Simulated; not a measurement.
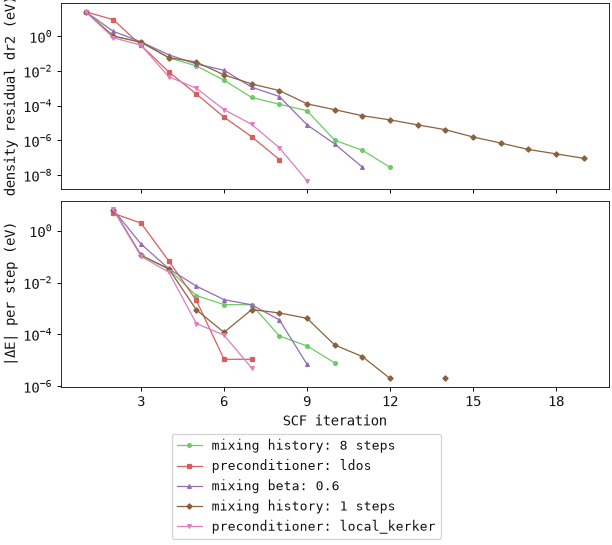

Several SCF runs on one cell, each with SCF settings of its own.
- system: Ti₄O₅ (I4/m, 9 atoms in the cell)
- method: DFT PBE, scalar-relativistic, plane waves, PAW; cutoff 420 eV, 10×10×10 k-mesh, Gaussian smearing of 0.1 eV

### Which runs converged, and in how many iterations?

“preconditioner: ldos” converged in 8 iterations. “preconditioner: local_kerker” converged in 9 iterations. “mixing beta: 0.6” converged in 11 iterations. “mixing history: 8 steps” converged in 12 iterations. “mixing history: 1 steps” converged in 19 iterations.

The converged runs agree in energy within 1 meV per atom.

Time and hardware: 5 timed runs behind this (PBE single point) took 44 to 76 s of wall time each (median 51 s), on 2 threads of Intel Xeon at 2.5 GHz (Skylake/Cascade Lake). Shared hosts; development build.
